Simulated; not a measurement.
The calculation's input:

```
crystal:
  lattice:
    - [2.1592890373, 1.246666107, 13.2280394098]
    - [-2.1592890373, 1.246666107, 13.2280394098]
    - [0.0, -2.4933322139, 13.2280394098]
  atoms:
    - { symbol: Ge, position: [0.0, 0.0, 0.0] }
    - { symbol: Sb, position: [0.140589, 0.140589, 0.140589] }
    - { symbol: Sb, position: [0.859411, 0.859411, 0.859411] }
    - { symbol: Te, position: [0.430317, 0.430317, 0.430317] }
    - { symbol: Te, position: [0.569683, 0.569683, 0.569683] }
    - { symbol: Te, position: [0.291028, 0.291028, 0.291028] }
    - { symbol: Te, position: [0.708972, 0.708972, 0.708972] }
basis:
  ecutwfc: 420
kpoints:
  mp_grid: { grid: [12, 12, 12] }
hamiltonian:
  xc: pbe
scf:
  occupations: { method: gaussian, width: 0.1 }
output:
  forces: true
  stress: true
  eigenvalues: true
  write_density: true
  write_potential: true
  elf: true
  volumetric_format: npy
relax:
  adjacent_minimum: "off"
  f_tol: 0.01
  max_steps: 80
  cell: { stress_tol: 0.05 }
```

Command:

```sh
dft run input.yaml --threads 4 --pin off --max-ram 10240MiB --backend cpu --events-out ev --progress --plain --runs-dir out
```

Below, planes, directions and counts refer to the conventional cell (a = 4.33 Å, b = 4.33 Å, c = 39.47 Å, α = 90.00°, β = 90.00°, γ = 120.00°).

The fields are those of the relaxed geometry.

Space group R-3m; a cell that goes back to a database of computed crystals (as listed there, or changed since), not necessarily the ambient phase; started from the database_166 prototype, which need not be the ambient phase.

The calculation used an electronic-structure code, DFT PBE, scalar-relativistic, plane waves, PAW.

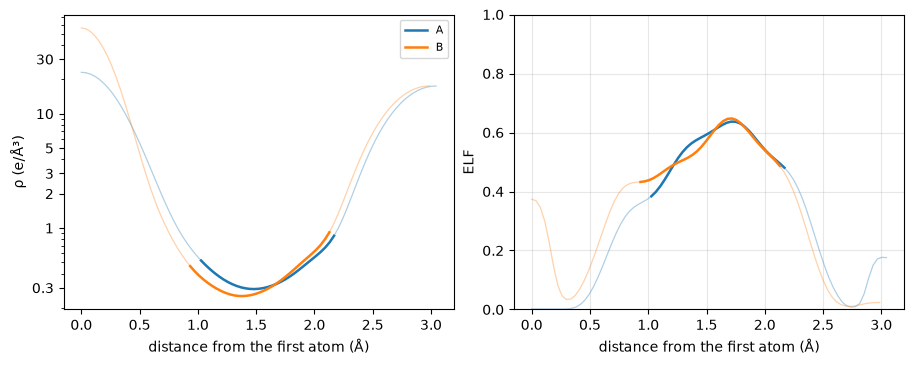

GeSb2Te4. Valence pseudo-density and electron localisation function along straight lines between neighbouring atoms. Thin, pale parts lie inside the atomic spheres.

Core electrons are frozen (PAW), and the valence fields are smoothed inside the atomic spheres.

Which curve belongs to which contact (Ge–Te and Sb–Te)? The first atom named is at distance zero.

Answer. Curve A: Sb–Te (3.04 Å): ρ at the midpoint is about 0.29 e/Å³; the ELF peaks at about 0.65 between the atoms. Curve B: Ge–Te (2.99 Å): ρ at the midpoint is about 0.27 e/Å³; the ELF peaks at about 0.65 in the valence shell of Te, 1.3 Å from its nucleus, and is about 0.55 at the midpoint.

The PBE cell relaxation behind this (7 atoms in its input) took 3.2 min of wall time on 4 threads of AMD EPYC 7R43 (Zen 3), with a peak memory of 2 GiB. The host was shared, so the time is rough. The program was a development build.
